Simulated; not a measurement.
# PtTe₂: band-structure calculation (part 2 of 2)

PtTe₂ (slab, 6 atoms in the cell); DFT PBE+D3(BJ), spin-orbit coupling, plane waves, PAW; cutoff 420 eV, 9×9×1 k-mesh, Gaussian smearing of 0.1 eV. The structure derives from an entry of the Crystallography Open Database. It belongs to a series of runs on one base structure; here: bands of the relaxed slab with spin-orbit coupling.

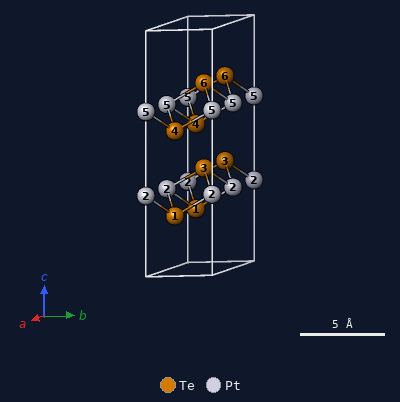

The structure as given in the input (ball-and-stick view of the 2 × 1 repeat of the cell, with the vacuum cut short, seen slightly off an axis; atoms are numbered from 1 in the order of the input).

Log, continued:
```
  k-point 0: bands = ["-95.1650", "-95.1650", "-95.1650", "-95.1650", "-60.5117", "-60.5117", "-60.5117", "-60.5117", "-45.5777", "-45.5777", "-45.5777", "-45.5777", "-45.5200", "-45.5200", "-45.5200", "-45.5200", "-34.5717", "-34.5717", "-34.5677", "-34.5677", "-34.5649", "-34.5649", "-34.5644", "-34.5644", "-34.3020", "-34.3020", "-34.3020", "-34.3020", "-34.2676", "-34.2676", "-34.2676", "-34.2676", "-33.1105", "-33.1105", "-33.1104", "-33.1104", "-33.1042", "-33.1042", "-33.1002", "-33.1002", "-33.0972", "-33.0972", "-33.0967", "-33.0967", "-32.8454", "-32.8454", "-32.8454", "-32.8454", "-32.8152", "-32.8152", "-32.8152", "-32.8152", "-32.7999", "-32.7999", "-32.7999", "-32.7999", "-9.9376", "-9.9376", "-9.2902", "-9.2902", "-7.9199", "-7.9199", "-7.0109", "-7.0109", "-2.3248", "-2.3248", "-2.0213", "-2.0213", "-1.9717", "-1.9717", "-1.7776", "-1.7776", "-1.7256", "-1.7256", "-1.1761", "-1.1761", "-0.0731", "-0.0731", "0.0721", "0.0721", "0.2144", "0.2144", "0.2418", "0.2418", "1.3967", "1.3967", "1.7704", "1.7704", "1.9652", "1.9652", "2.7350", "2.7350", "2.8263", "2.8263", "3.2294", "3.2294", "3.7342", "3.7342", "4.3657", "4.3657", "5.0968", "5.0968", "5.3087", "5.3087", "5.7366", "5.7366", "5.9821", "5.9821", "6.8434", "6.8434", "7.2567", "7.2567", "7.7769", "7.7769", "7.7864", "7.7864", "8.2612", "8.2612", "8.8880", "8.8880", "9.1656", "9.1656", "9.2616", "9.2616", "9.3596", "9.3596", "9.5198", "9.5198", "9.9585", "9.9585", "10.4779", "10.4779", "11.3625", "11.3625", "11.6520", "11.6520"]
  k-point 1: bands = ["-95.1650", "-95.1650", "-95.1650", "-95.1650", "-60.5117", "-60.5117", "-60.5117", "-60.5117", "-45.5780", "-45.5780", "-45.5780", "-45.5780", "-45.5201", "-45.5201", "-45.5201", "-45.5201", "-34.5715", "-34.5715", "-34.5678", "-34.5678", "-34.5647", "-34.5647", "-34.5643", "-34.5643", "-34.3019", "-34.3019", "-34.3019", "-34.3019", "-34.2676", "-34.2676", "-34.2674", "-34.2674", "-33.1105", "-33.1105", "-33.1102", "-33.1102", "-33.1037", "-33.1037", "-33.1001", "-33.1001", "-33.0973", "-33.0973", "-33.0967", "-33.0967", "-32.8453", "-32.8453", "-32.8450", "-32.8450", "-32.8153", "-32.8153", "-32.8153", "-32.8153", "-32.7998", "-32.7998", "-32.7997", "-32.7997", "-9.8103", "-9.8103", "-9.1635", "-9.1635", "-7.8831", "-7.8831", "-7.0496", "-7.0496", "-2.3205", "-2.3205", "-1.9933", "-1.9933", "-1.9094", "-1.9094", "-1.7529", "-1.7529", "-1.6855", "-1.6855", "-1.0803", "-1.0803", "-0.1585", "-0.1585", "-0.0623", "-0.0623", "0.1074", "0.1074", "0.1530", "0.1530", "1.1880", "1.1880", "1.3277", "1.3277", "2.1603", "2.1603", "2.3407", "2.3407", "2.8788", "2.8788", "3.1119", "3.1119", "3.3588", "3.3588", "4.1607", "4.1607", "4.9501", "4.9501", "5.0180", "5.0180", "5.1418", "5.1418", "5.7865", "5.7865", "7.4795", "7.4795", "7.6079", "7.6079", "7.7760", "7.7760", "8.1056", "8.1056", "8.5419", "8.5419", "8.7273", "8.7273", "9.0906", "9.0906", "9.4747", "9.4747", "9.9022", "9.9022", "10.0157", "10.0157", "10.3584", "10.3584", "10.6046", "10.6046", "10.9129", "10.9129", "11.8440", "11.8440"]
  k-point 2: bands = ["-95.1650", "-95.1650", "-95.1650", "-95.1650", "-60.5118", "-60.5118", "-60.5118", "-60.5118", "-45.5789", "-45.5789", "-45.5789", "-45.5789", "-45.5204", "-45.5204", "-45.5203", "-45.5203", "-34.5711", "-34.5711", "-34.5680", "-34.5680", "-34.5646", "-34.5646", "-34.5641", "-34.5641", "-34.3016", "-34.3016", "-34.3016", "-34.3016", "-34.2676", "-34.2676", "-34.2673", "-34.2673", "-33.1107", "-33.1107", "-33.1095", "-33.1095", "-33.1026", "-33.1026", "-33.1003", "-33.1003", "-33.0976", "-33.0976", "-33.0964", "-33.0964", "-32.8448", "-32.8448", "-32.8443", "-32.8443", "-32.8154", "-32.8154", "-32.8154", "-32.8154", "-32.7994", "-32.7994", "-32.7994", "-32.7994", "-9.4477", "-9.4477", "-8.8092", "-8.8092", "-7.7908", "-7.7908", "-7.1643", "-7.1643", "-2.3522", "-2.3522", "-1.9384", "-1.9384", "-1.7235", "-1.7235", "-1.6302", "-1.6302", "-1.5063", "-1.5063", "-1.0723", "-1.0723", "-0.5977", "-0.5977", "-0.5350", "-0.5350", "-0.0111", "-0.0111", "0.0678", "0.0678", "0.6688", "0.6688", "0.8225", "0.8225", "1.7970", "1.7970", "2.2453", "2.2453", "2.4721", "2.4721", "2.6972", "2.6972", "2.8830", "2.8830", "3.4807", "3.4808", "4.0849", "4.0849", "4.8005", "4.8005", "5.2145", "5.2145", "5.7504", "5.7504", "7.1762", "7.1762", "7.8143", "7.8143", "8.1173", "8.1173", "8.2420", "8.2420", "9.0064", "9.0064", "9.3702", "9.3702", "9.4947", "9.4947", "10.0762", "10.0762", "10.3168", "10.3168", "10.5920", "10.5920", "10.9520", "10.9520", "11.3158", "11.3158", "11.6182", "11.6182", "11.7775", "11.7775"]
  k-point 11: bands = ["-95.1650", "-95.1650", "-95.1650", "-95.1650", "-60.5121", "-60.5121", "-60.5121", "-60.5120", "-45.5809", "-45.5809", "-45.5809", "-45.5809", "-45.5209", "-45.5209", "-45.5209", "-45.5209", "-34.5703", "-34.5703", "-34.5675", "-34.5675", "-34.5656", "-34.5656", "-34.5629", "-34.5629", "-34.3014", "-34.3014", "-34.3006", "-34.3006", "-34.2675", "-34.2675", "-34.2668", "-34.2668", "-33.1112", "-33.1112", "-33.1053", "-33.1053", "-33.1041", "-33.1041", "-33.0986", "-33.0986", "-33.0971", "-33.0971", "-33.0970", "-33.0970", "-32.8433", "-32.8433", "-32.8430", "-32.8430", "-32.8160", "-32.8160", "-32.8156", "-32.8156", "-32.7987", "-32.7987", "-32.7984", "-32.7983", "-7.9458", "-7.9458", "-7.8991", "-7.8991", "-7.5594", "-7.5594", "-7.5110", "-7.5110", "-2.6445", "-2.6445", "-2.1588", "-2.1588", "-2.1077", "-2.1077", "-2.0314", "-2.0314", "-1.6275", "-1.6275", "-1.5145", "-1.5145", "-0.7274", "-0.7274", "-0.5979", "-0.5979", "-0.3308", "-0.3308", "-0.0896", "-0.0896", "0.2260", "0.2260", "0.3823", "0.3823", "0.4937", "0.4937", "1.4126", "1.4126", "1.4232", "1.4232", "1.5887", "1.5887", "1.9242", "1.9242", "1.9898", "1.9898", "4.0079", "4.0079", "4.0526", "4.0526", "5.4188", "5.4188", "5.5672", "5.5672", "7.1561", "7.1561", "8.6815", "8.6815", "10.0015", "10.0015", "10.1641", "10.1641", "10.3933", "10.3933", "10.6496", "10.6496", "10.8372", "10.8372", "10.8549", "10.8549", "10.9187", "10.9187", "11.5934", "11.5934", "11.7346", "11.7346", "11.9856", "11.9856", "12.0663", "12.0663", "12.0666", "12.0666"]
--- Löwdin populations: 6 sites ---
  site symbol       q [e]
     0     Te     16.0438
     1     Pt     17.7355
     2     Te     15.9553
     3     Te     15.9553
     4     Pt     17.7355
     5     Te     16.0438
  spilling = 0.005308 (of n_electrons = 100.000000)
```

File populations.tsv:
```
# site	symbol	l	j	q
# orbitals = lowdin
# n_electrons = 100.000000
# spilling = 0.005308
0	Te	0_5S	0.5	1.895574
0	Te	1_5P	0.5	1.472511
0	Te	1_5P	1.5	2.676772
0	Te	2_4D	1.5	3.999597
0	Te	2_4D	2.5	5.999389
1	Pt	0_5S	0.5	1.983113
1	Pt	0_6S	0.5	0.848361
1	Pt	1_5P	0.5	1.999532
1	Pt	1_5P	1.5	3.998612
1	Pt	2_5D	1.5	3.705105
1	Pt	2_5D	2.5	5.200730
2	Te	0_5S	0.5	1.879453
2	Te	1_5P	0.5	1.432917
2	Te	1_5P	1.5	2.643960
2	Te	2_4D	1.5	3.999591
2	Te	2_4D	2.5	5.999380
3	Te	0_5S	0.5	1.879453
3	Te	1_5P	0.5	1.432917
3	Te	1_5P	1.5	2.643960
3	Te	2_4D	1.5	3.999591
3	Te	2_4D	2.5	5.999380
4	Pt	0_5S	0.5	1.983113
4	Pt	0_6S	0.5	0.848361
4	Pt	1_5P	0.5	1.999532
4	Pt	1_5P	1.5	3.998612
4	Pt	2_5D	1.5	3.705105
4	Pt	2_5D	2.5	5.200730
5	Te	0_5S	0.5	1.895574
5	Te	1_5P	0.5	1.472511
5	Te	1_5P	1.5	2.676771
5	Te	2_4D	1.5	3.999597
5	Te	2_4D	2.5	5.999389
```

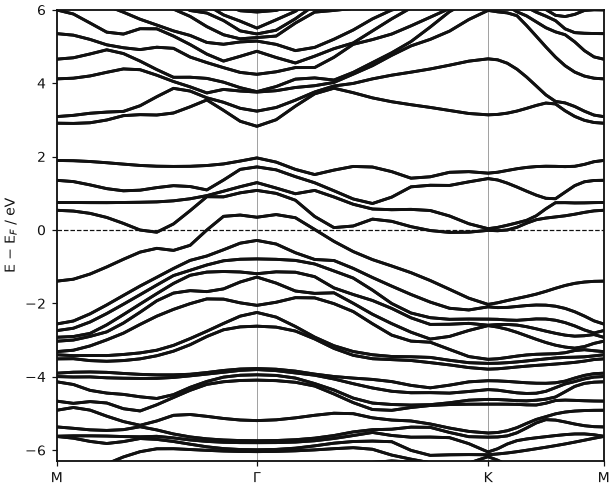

Band structure along M–Γ–K–M, with energies from the Fermi level. Bands cross the Fermi level: a metal at this level of theory.

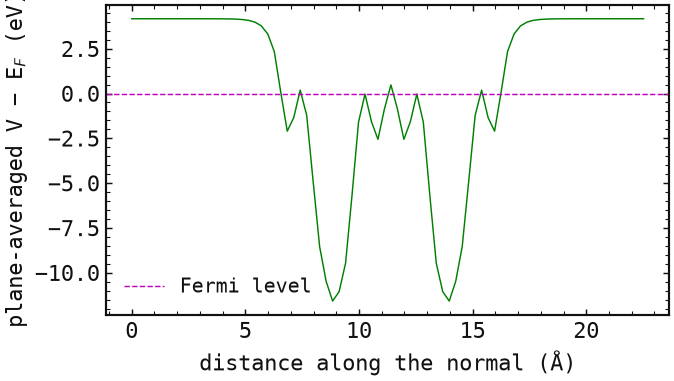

Plane average of the electrostatic potential energy of an electron across the cell, from the Fermi level. The vacuum level lies 4.17 eV above the Fermi level.

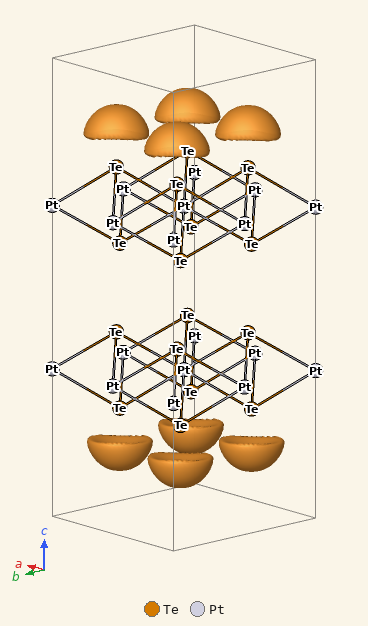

Isosurface of the electron localisation function at 0.75 (orange), seen at an oblique angle. Core shells and regions of very low density are left out. Sticks mark near contacts. Counts are for one cell; the picture repeats the cell along the surface. Along the contacts the grid gives the following. Te–Pt (2.70 Å): the ELF is about 0.55 at the midpoint. The fields are those of the smooth PAW valence density.

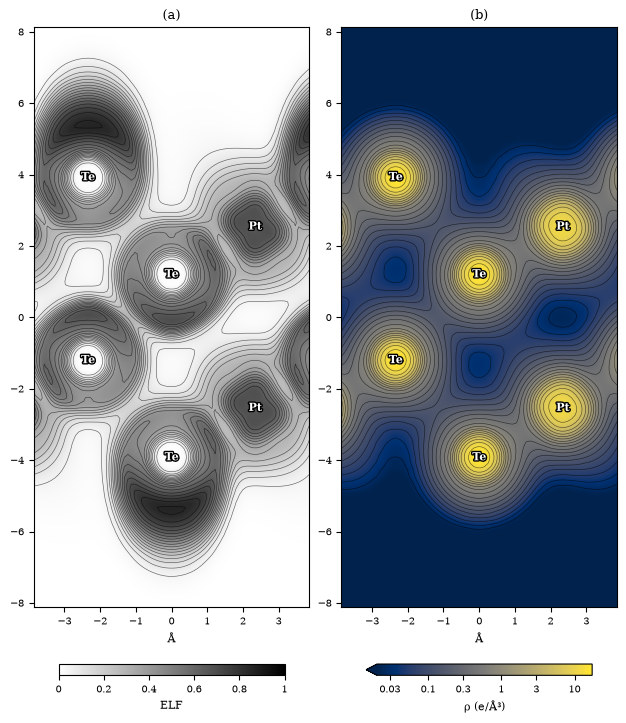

(a) electron localisation function; (b) valence charge density (pseudo) on the (110) plane of the calculation cell, a cut from vacuum to vacuum. The section cuts through Te and Pt sites. Te–Pt (2.70 Å): ρ is about 0.49 e/Å³ halfway; the ELF is about 0.55 at the midpoint. The density dies away to nearly zero in the vacuum. The strong features right at Pt lie inside the PAW spheres (semicore, d or f shells) and say nothing about bonding.

This output came from the following input.

Input:
```yaml
crystal:
  lattice:
    - [4.0533413718, 0.0, 0.0]
    - [-2.0266706859, 3.5102965982, 0.0]
    - [0.0, 0.0, 22.8101591468]
  atoms:
    - { symbol: Te, position: [0.6666666667, 0.3333333333, 0.327993549] }
    - { symbol: Pt, position: [0.0, 0.0, 0.3886543304] }
    - { symbol: Te, position: [0.3333333333, 0.6666666667, 0.4472932954] }
    - { symbol: Te, position: [0.6666666667, 0.3333333333, 0.5527066806] }
    - { symbol: Pt, position: [0.0, 0.0, 0.6113456744] }
    - { symbol: Te, position: [0.3333333333, 0.6666666667, 0.6720064701] }
basis:
  ecutwfc: 420
kpoints:
  mp_grid: { grid: [9, 9, 1] }
  band_path:
    path:
      - [0.5, 0, 0]
      - [0, 0, 0]
      - [0.3333333333333, 0.3333333333333, 0]
      - [0.5, 0, 0]
    npoints: 12
hamiltonian:
  xc: pbe
  dispersion: d3bj
scf:
  occupations: { method: gaussian, width: 0.1 }
  n_extra_bands: 36
output:
  forces: true
  eigenvalues: true
  populations: true
  fatbands: true
  write_density: true
  write_potential: true
  elf: true
  volumetric_format: npy
magnetization:
  noncollinear: true
  spin_orbit: true
efield:
  axis: 3
  dipole_correction: true
  ramp_width: 0.04
```

Command:
```bash
dft run input.yaml --threads 2 --pin off --max-ram 5632MiB --backend cpu --events-out ev --progress --plain --runs-dir out
```

Summary:

```csv
quantity,value
outcome,converged
electrons treated,100
free energy,−53050.6800 eV
"work function, top face",4.17 eV
"work function, bottom face",4.17 eV
Fermi energy,4.019 eV
gap on the k-point mesh,none (metallic)
net moment of the cell,0.00 μB
integrated absolute moment,0.00 μB
work function (upper face),4.17 eV
largest force (length of the vector),0.030 eV/Å
hardware,"2 threads of Arm Neoverse V1, 24 GiB of memory available, shared host"
wall time,11 min (CPU time 22 min)
peak memory,2.6 GiB
```

Warnings of the run: the exchange-correlation potential is rough where the density is thin.
